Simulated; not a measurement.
**Run report: ZrO2, band-structure calculation (part 2 of 2)**

Continued. System: ZrO2 (12 atoms in the cell). Method: DFT PBE, spin-orbit coupling, plane waves, PAW; cutoff 420 eV, 4×6×6 k-mesh, Gaussian smearing of 0.02 eV. The structure derives from an entry of the Crystallography Open Database.

Geometry of the input (Å; fractional positions):
```
5.3238  0.0000  0.0000
0.0000  5.0979  0.0000
0.0000  0.0000  5.1279
Zr 0.9694  0.7342  0.7501
Zr 0.0306  0.2658  0.2501
Zr 0.4694  0.2658  0.7501
Zr 0.5306  0.7342  0.2501
O  0.6355  0.9349  0.8953
O  0.3645  0.0651  0.3953
O  0.1355  0.0651  0.8953
O  0.8645  0.9349  0.3953
O  0.7740  0.4654  -0.0015
O  0.2260  0.5346  0.4985
O  0.2740  0.5346  -0.0015
O  0.7260  0.4654  0.4985
```

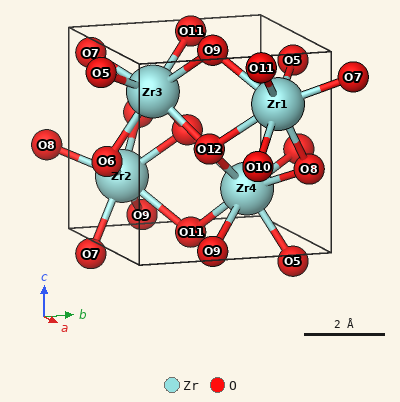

*The structure as given in the input (ball-and-stick view of the cell of the calculation, seen slightly off an axis; bonded neighbours outside the cell are drawn too; atoms are numbered from 1 in the order of the input).*

What the program printed, continued
```
SCF iter   1: F=—  HF=-21299.633080 eV  |F-HF|=—  |Δ(HF+E_count)|=         —  Δρ=5.57e-2  dr2=4.00e0  dr2_m=0.00e0 (ungated)  ethr=3.10e-3  |M|=0.00e0 ∫|m|=0.00e0 μB  |m|>n=0.0e0 m-floor=0.0e0 τ_xc=0.0e0  β_m=0.30  ⟨swp⟩=5.3  Hψ=24660  notcnv=0  defer=228
preconditioner: auto → Resta (q_TF=auto, 2.565 Å⁻¹)  ε∞=4.1  [insulator: Δε(μ)=3.954 eV  Ē_g=16.698 eV  σ=0.020 eV  W_gap=1.00  n_scr=32 (ndim 8)  ℏωp=29.5 eV  f_vac=0.000  D(μ)=0.00/eV (n_scr^D=0)  ε∞_Penn≈4.1]
spin=Noncollinear: Resta preconditioning applied to the charge; magnetization (m_x, m_y, m_z) channels mix plain (no charge-response kernel on spin).
SCF iter   2: F=—  HF=-21299.290414 eV  |F-HF|=—  |Δ(HF+E_count)|=   3.43e-1  Δρ=3.93e-2  dr2=1.74e0  dr2_m=0.00e0 (ungated)  ethr=3.10e-3  |M|=0.00e0 ∫|m|=0.00e0 μB  |m|>n=0.0e0 m-floor=0.0e0 τ_xc=0.0e0  β_m=0.53  ⟨swp⟩=1.9  Hψ=6863  notcnv=0  defer=732
SCF iter   3: F=—  HF=-21299.249099 eV  |F-HF|=—  |Δ(HF+E_count)|=   4.13e-2  Δρ=1.38e-2  dr2=2.96e-1  dr2_m=0.00e0 (ungated)  ethr=1.81e-3  |M|=0.00e0 ∫|m|=0.00e0 μB  |m|>n=0.0e0 m-floor=0.0e0 τ_xc=0.0e0  β_m=0.58  ⟨swp⟩=3.0  Hψ=9924  notcnv=0  defer=798
SCF iter   4: F=—  HF=-21299.264624 eV  |F-HF|=—  |Δ(HF+E_count)|=   1.55e-2  Δρ=3.55e-3  dr2=1.37e-2  dr2_m=0.00e0 (ungated)  ethr=3.08e-4  |M|=0.00e0 ∫|m|=0.00e0 μB  |m|>n=0.0e0 m-floor=0.0e0 τ_xc=0.0e0  β_m=0.79  ⟨swp⟩=2.0  Hψ=8032  notcnv=0  defer=798
SCF iter   5: F=—  HF=-21299.275872 eV  |F-HF|=—  |Δ(HF+E_count)|=   1.12e-2  Δρ=1.86e-3  dr2=4.11e-3  dr2_m=0.00e0 (ungated)  ethr=1.42e-5  |M|=0.00e0 ∫|m|=0.00e0 μB  |m|>n=0.0e0 m-floor=0.0e0 τ_xc=0.0e0  β_m=0.69  ⟨swp⟩=2.1  Hψ=8560  notcnv=0  defer=798
SCF iter   6: F=—  HF=-21299.275660 eV  |F-HF|=—  |Δ(HF+E_count)|=   2.12e-4  Δρ=5.48e-4  dr2=3.56e-4  dr2_m=0.00e0 (ungated)  ethr=4.28e-6  |M|=0.00e0 ∫|m|=0.00e0 μB  |m|>n=0.0e0 m-floor=0.0e0 τ_xc=0.0e0  β_m=0.82  ⟨swp⟩=2.0  Hψ=8030  notcnv=0  defer=798
SCF iter   7: F=—  HF=-21299.276003 eV  |F-HF|=—  |Δ(HF+E_count)|=   3.43e-4  Δρ=1.04e-4  dr2=1.21e-5  dr2_m=0.00e0 (ungated)  ethr=3.70e-7  |M|=0.00e0 ∫|m|=0.00e0 μB  |m|>n=0.0e0 m-floor=0.0e0 τ_xc=0.0e0  β_m=0.91  ⟨swp⟩=2.0  Hψ=7645  notcnv=0  defer=798
SCF iter   8: F=—  HF=-21299.276173 eV  |F-HF|=—  |Δ(HF+E_count)|=   1.69e-4  Δρ=1.67e-5  dr2=3.81e-7  dr2_m=0.00e0 (ungated)  ethr=1.26e-8  |M|=0.00e0 ∫|m|=0.00e0 μB  |m|>n=0.0e0 m-floor=0.0e0 τ_xc=0.0e0  β_m=0.96  ⟨swp⟩=2.0  Hψ=9874  notcnv=0  defer=798
SCF iter   9: F=-21299.276173 eV  HF=-21299.276173 eV  |F-HF|=1.47e-8  |Δ(HF+E_count)|=   5.57e-7  Δρ=3.47e-6  dr2=1.44e-8  dr2_m=0.00e0 (ungated)  ethr=1.04e-10  |M|=0.00e0 ∫|m|=0.00e0 μB  |m|>n=0.0e0 m-floor=0.0e0 τ_xc=0.0e0  ⟨swp⟩=16.5  Hψ=41230  notcnv=0
SCF 1 converged in 9 iterations: F = -21299.276173 eV  dr2 = 1.44e-8
  greatest PAW one-centre occupation: 0.995 electrons in one spin orbital (limit 2), on the Zr atom at site 3 (counted from 0), in its partial waves of l = 0
NSCF: frozen V_eff on 124 k-points
SCF converged after 9 iterations
Magnetization: |M| = 0.0000 μB,  M = (+0.0000, +0.0000, +0.0000) μB
Absolute magnetization: 0.0000 μB (∫|m|)
  site 0: m = (+0.0000, +0.0000, +0.0000) μB, |m| = 0.0000 μB  (R = 0.84 Å)
  site 1: m = (+0.0000, +0.0000, +0.0000) μB, |m| = 0.0000 μB  (R = 0.84 Å)
  site 2: m = (+0.0000, +0.0000, +0.0000) μB, |m| = 0.0000 μB  (R = 0.84 Å)
  site 3: m = (+0.0000, +0.0000, +0.0000) μB, |m| = 0.0000 μB  (R = 0.84 Å)
  site 4: m = (+0.0000, +0.0000, +0.0000) μB, |m| = 0.0000 μB  (R = 0.84 Å)
  site 5: m = (+0.0000, +0.0000, +0.0000) μB, |m| = 0.0000 μB  (R = 0.84 Å)
  site 6: m = (+0.0000, +0.0000, +0.0000) μB, |m| = 0.0000 μB  (R = 0.84 Å)
  site 7: m = (+0.0000, +0.0000, +0.0000) μB, |m| = 0.0000 μB  (R = 0.84 Å)
  site 8: m = (+0.0000, +0.0000, +0.0000) μB, |m| = 0.0000 μB  (R = 0.88 Å)
  site 9: m = (+0.0000, +0.0000, +0.0000) μB, |m| = 0.0000 μB  (R = 0.88 Å)
  site 10: m = (+0.0000, +0.0000, +0.0000) μB, |m| = 0.0000 μB  (R = 0.88 Å)
  site 11: m = (+0.0000, +0.0000, +0.0000) μB, |m| = 0.0000 μB  (R = 0.88 Å)
Free energy (F): -21299.276173 eV
Harris-Foulkes:  -21299.276173 eV  (|F-HF|=1.47e-8)
Internal energy: -21299.276173 eV  (E = F + TS)
E sigma→0 (E₀):  -21299.276173 eV
Fermi energy:    12.742364 eV
--- Per-component energies (eV) ---
  E_band       = -337.729519
  E_kinetic    = 2743.827075
  E_local      = -4820.806354  (includes V_loc(G=0)·N_el)
  E_nonlocal   = 685.870102
  E_hartree    = 1590.839493
  E_xc         = -1245.464603
  E_vxc        = -1528.025798  (∫ρ·V_xc dr)
  E_paw        = -13078.635891  (= ΣΔE_a)
  E_vpaw       = -600.292257  (= ΣTr[D̂ρ^β])
  E_aug_tail   = 0.019833  (compensation charges beyond the density's cutoff)
  E_ewald      = -7174.925828
  E_smearing   = -0.000000  (= −TS)
  E_closure    = 0.000000  (closes the sum)
  Σ components = -21299.276173   (vs F -21299.276173, Δ=0.00e0)
--- Forces (eV/Å), atoms counted from 1 ---
  atom   1  Zr     0.00041306    -0.00188676    -0.00070657
  atom   2  Zr    -0.00041306     0.00188676    -0.00070657
  atom   3  Zr     0.00041306     0.00188676    -0.00070657
  atom   4  Zr    -0.00041306    -0.00188676    -0.00070657
  atom   5  O      0.00053103    -0.00013731     0.00051045
  atom   6  O     -0.00053103     0.00013731     0.00051045
  atom   7  O      0.00053103     0.00013731     0.00051045
  atom   8  O     -0.00053103    -0.00013731     0.00051045
  atom   9  O      0.00060904     0.00048417     0.00019150
  atom  10  O     -0.00060904    -0.00048417     0.00019150
  atom  11  O      0.00060904    -0.00048417     0.00019150
  atom  12  O     -0.00060904     0.00048417     0.00019150
  max |Σ_I F_I| component: 1.85e-5 eV/Å
--- Stress (GPa, compression-positive) ---
        0.002566       0.000000       0.000000
        0.000000       0.010738       0.000000
        0.000000       0.000000       0.005268
  P = ⅓ Tr σ = 0.0062 GPa (0.062 kbar)
--- Band table (eV; the first three rows and the last of 48) ---
  k-point 0: bands = ["-36.8572", "-36.8572", "-36.8041", "-36.8041", "-36.8023", "-36.8023", "-36.7990", "-36.7990", "-16.2966", "-16.2966", "-16.2503", "-16.2503", "-16.2288", "-16.2288", "-15.9559", "-15.9559", "-14.7192", "-14.7192", "-14.7166", "-14.7166", "-14.6648", "-14.6648", "-14.4183", "-14.4183", "-14.3599", "-14.3599", "-14.3423", "-14.3423", "-14.1885", "-14.1885", "-14.1694", "-14.1694", "-6.7975", "-6.7975", "-5.7094", "-5.7094", "-5.5831", "-5.5831", "-5.5565", "-5.5565", "-4.9500", "-4.9500", "-4.8778", "-4.8778", "-4.8651", "-4.8651", "-4.6706", "-4.6706", "5.7694", "5.7694", "5.8749", "5.8749", "5.9995", "5.9995", "6.3337", "6.3337", "6.5380", "6.5380", "6.5915", "6.5915", "7.8559", "7.8559", "7.8926", "7.8926", "8.0206", "8.0206", "8.0808", "8.0808", "8.4282", "8.4282", "8.5866", "8.5866", "8.8270", "8.8270", "8.9102", "8.9102", "9.0111", "9.0111", "9.3484", "9.3484", "9.3788", "9.3788", "9.6480", "9.6480", "9.7492", "9.7492", "9.8975", "9.8975", "10.0573", "10.0573", "10.5591", "10.5591", "10.6950", "10.6950", "10.8146", "10.8146", "15.1605", "15.1605", "15.1889", "15.1889", "15.4106", "15.4106", "15.6338", "15.6338", "15.6809", "15.6809", "15.9492", "15.9492", "16.1569", "16.1569", "16.4202", "16.4202", "16.6464", "16.6464", "16.9702", "16.9702", "17.0109", "17.0109", "17.0774", "17.0774"]
  k-point 1: bands = ["-36.8533", "-36.8533", "-36.8040", "-36.8040", "-36.8029", "-36.8029", "-36.8024", "-36.8024", "-16.2860", "-16.2860", "-16.2495", "-16.2495", "-16.2151", "-16.2151", "-15.9757", "-15.9757", "-14.7296", "-14.7296", "-14.6971", "-14.6971", "-14.6306", "-14.6306", "-14.4372", "-14.4372", "-14.3690", "-14.3690", "-14.3352", "-14.3352", "-14.2127", "-14.2127", "-14.1948", "-14.1948", "-6.6824", "-6.6824", "-5.6978", "-5.6978", "-5.5718", "-5.5718", "-5.5559", "-5.5559", "-5.0083", "-5.0083", "-4.9020", "-4.9020", "-4.8650", "-4.8650", "-4.7144", "-4.7144", "5.8913", "5.8913", "5.9111", "5.9111", "6.0725", "6.0725", "6.3963", "6.3963", "6.5955", "6.5955", "6.8729", "6.8729", "7.6901", "7.6901", "7.7679", "7.7679", "7.8971", "7.8971", "8.0743", "8.0743", "8.2617", "8.2617", "8.6396", "8.6396", "8.6723", "8.6723", "8.8511", "8.8511", "8.9358", "8.9358", "9.4085", "9.4085", "9.4818", "9.4818", "9.6028", "9.6028", "9.8355", "9.8355", "9.8890", "9.8890", "9.9346", "9.9346", "10.5114", "10.5114", "10.6561", "10.6561", "10.7485", "10.7485", "15.0101", "15.0101", "15.1817", "15.1817", "15.4006", "15.4006", "15.5951", "15.5951", "15.7897", "15.7897", "16.0173", "16.0173", "16.1495", "16.1495", "16.1901", "16.1901", "16.7778", "16.7778", "17.1132", "17.1132", "17.1611", "17.1611", "17.2104", "17.2104"]
  k-point 2: bands = ["-36.8427", "-36.8427", "-36.8136", "-36.8136", "-36.8036", "-36.8036", "-36.8027", "-36.8027", "-16.2662", "-16.2662", "-16.2482", "-16.2482", "-16.1712", "-16.1712", "-16.0296", "-16.0296", "-14.7228", "-14.7228", "-14.6676", "-14.6676", "-14.5615", "-14.5615", "-14.4612", "-14.4612", "-14.3917", "-14.3917", "-14.3451", "-14.3451", "-14.2841", "-14.2841", "-14.2262", "-14.2262", "-6.3722", "-6.3722", "-5.6687", "-5.6687", "-5.6275", "-5.6275", "-5.5875", "-5.5875", "-5.1179", "-5.1179", "-4.9128", "-4.9128", "-4.8706", "-4.8706", "-4.8154", "-4.8154", "5.9337", "5.9337", "6.1764", "6.1764", "6.5618", "6.5618", "6.5824", "6.5824", "6.8203", "6.8203", "7.2640", "7.2640", "7.2959", "7.2959", "7.3353", "7.3353", "7.5902", "7.5902", "8.0528", "8.0528", "8.2280", "8.2280", "8.3913", "8.3913", "8.6883", "8.6883", "8.7961", "8.7961", "8.9777", "8.9777", "9.0355", "9.0355", "9.1212", "9.1212", "9.4733", "9.4733", "9.8770", "9.8770", "9.9843", "9.9843", "10.2398", "10.2398", "10.4896", "10.4896", "10.5847", "10.5847", "10.6298", "10.6298", "14.8101", "14.8101", "15.1038", "15.1038", "15.2269", "15.2269", "15.4580", "15.4580", "16.0053", "16.0053", "16.1091", "16.1091", "16.1458", "16.1458", "16.1947", "16.1947", "17.0277", "17.0277", "17.1893", "17.1893", "17.2541", "17.2541", "17.2846", "17.2846"]
  k-point 47: bands = ["-36.8156", "-36.8156", "-36.8156", "-36.8156", "-36.8156", "-36.8156", "-36.8156", "-36.8156", "-16.2195", "-16.2195", "-16.2132", "-16.2132", "-16.1961", "-16.1961", "-16.1883", "-16.1883", "-14.6514", "-14.6514", "-14.6477", "-14.6477", "-14.6226", "-14.6226", "-14.5977", "-14.5977", "-14.2749", "-14.2749", "-14.2554", "-14.2554", "-14.2473", "-14.2473", "-14.2371", "-14.2371", "-5.9476", "-5.9476", "-5.9443", "-5.9443", "-5.9386", "-5.9386", "-5.9373", "-5.9373", "-4.8322", "-4.8322", "-4.8049", "-4.8049", "-4.7968", "-4.7968", "-4.7959", "-4.7959", "6.8433", "6.8433", "6.8545", "6.8545", "6.8612", "6.8612", "6.8675", "6.8675", "7.0587", "7.0587", "7.0626", "7.0626", "7.0666", "7.0666", "7.0697", "7.0697", "8.1914", "8.1914", "8.1952", "8.1952", "8.1975", "8.1975", "8.2001", "8.2001", "8.7880", "8.7880", "8.8127", "8.8127", "8.8211", "8.8211", "8.8328", "8.8328", "9.3917", "9.3917", "9.4085", "9.4085", "9.4221", "9.4221", "9.4345", "9.4345", "9.9952", "9.9952", "9.9988", "9.9988", "10.0031", "10.0031", "10.0035", "10.0035", "14.8545", "14.8545", "14.8685", "14.8685", "14.8716", "14.8716", "14.8888", "14.8888", "15.8060", "15.8060", "15.8299", "15.8299", "15.8459", "15.8459", "15.8461", "15.8461", "16.7539", "16.7539", "16.7547", "16.7547", "16.7737", "16.7737", "16.7758", "16.7758"]
--- Löwdin populations: 12 sites ---
  site symbol       q [e]
     0     Zr     10.5426
     1     Zr     10.5426
     2     Zr     10.5426
     3     Zr     10.5426
     4      O      6.6758
     5      O      6.6758
     6      O      6.6758
     7      O      6.6758
     8      O      6.6809
     9      O      6.6809
    10      O      6.6809
    11      O      6.6809
  spilling = 0.004197 (of n_electrons = 96.000000)
```

Summary

```json
{"quantity": "outcome", "value": "converged"}
{"quantity": "space group (tolerance 0.01 Å)", "value": "Pca2₁ (29)"}
{"quantity": "electrons treated", "value": "96"}
{"quantity": "free energy", "value": "−21299.2762 eV"}
{"quantity": "Fermi energy", "value": "12.742 eV"}
{"quantity": "gap on the k-point mesh", "value": "3.86 eV"}
{"quantity": "gap on the band path", "value": "3.86 eV"}
{"quantity": "net moment of the cell", "value": "0.00 μB"}
{"quantity": "integrated absolute moment", "value": "0.00 μB"}
{"quantity": "pressure", "value": "0.01 GPa"}
{"quantity": "largest force (length of the vector)", "value": "0.002 eV/Å"}
{"quantity": "hardware", "value": "8 threads of an x86-64 CPU, shared host"}
{"quantity": "wall time", "value": "1.8 min (CPU time 13 min)"}
{"quantity": "peak memory", "value": "4 GiB"}
```
